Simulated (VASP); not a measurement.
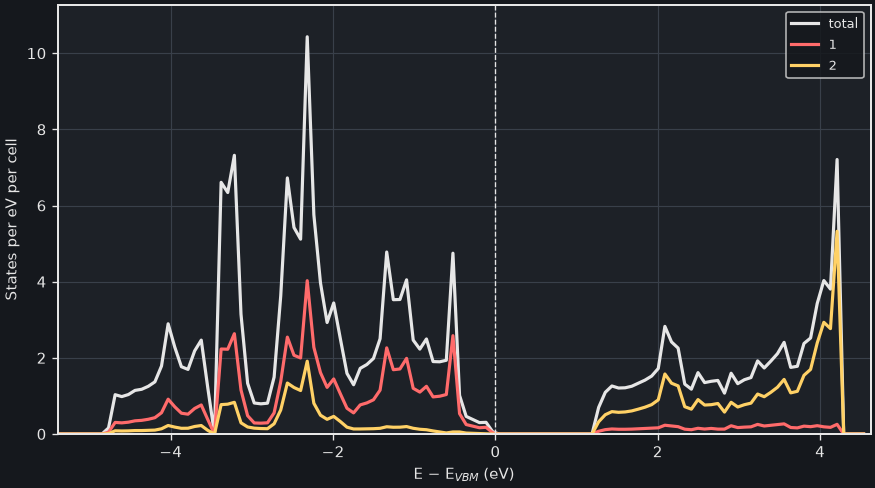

Density of states. Energies are counted from the top of the valence band. The partial curves are projected inside the PAW spheres; the rest of the total lies in parts that aren't drawn and between the spheres.

The material is a single 1T layer of HfS₂, 3 atoms in the cell.

Level of theory: PBE with D3(BJ) dispersion, VASP PAW PBE potentials, release 64 (S, Hf_pv), no spin polarisation, no spin-orbit coupling, 9×9×1 k mesh in the self-consistent step, 520 eV cutoff; code VASP.

### The numbered curves are projections. Which is which? The candidates: Hf d, S p.

1 is S p; 2 is Hf d.

### Is there a gap at the Fermi level, and how wide?

There is a gap; over the k points computed it is 1.23 eV.

The density of states was taken on a 14×14×1 mesh with the tetrahedron method. Spin-orbit coupling is left out, which matters for Hf. LDA, GGA and most meta-GGA functionals understate gaps. The cell was derived from a database entry in an earlier step, so it needn't be the measured one.

Timing: the VASP run behind this (3 atoms in its input) took 2.6 min on one MPI rank of Intel Xeon 6975P-C (Granite Rapids). The command was `mpirun -np 1 vasp_std > vasp.out`. The host was shared with other jobs, which can slow a run.
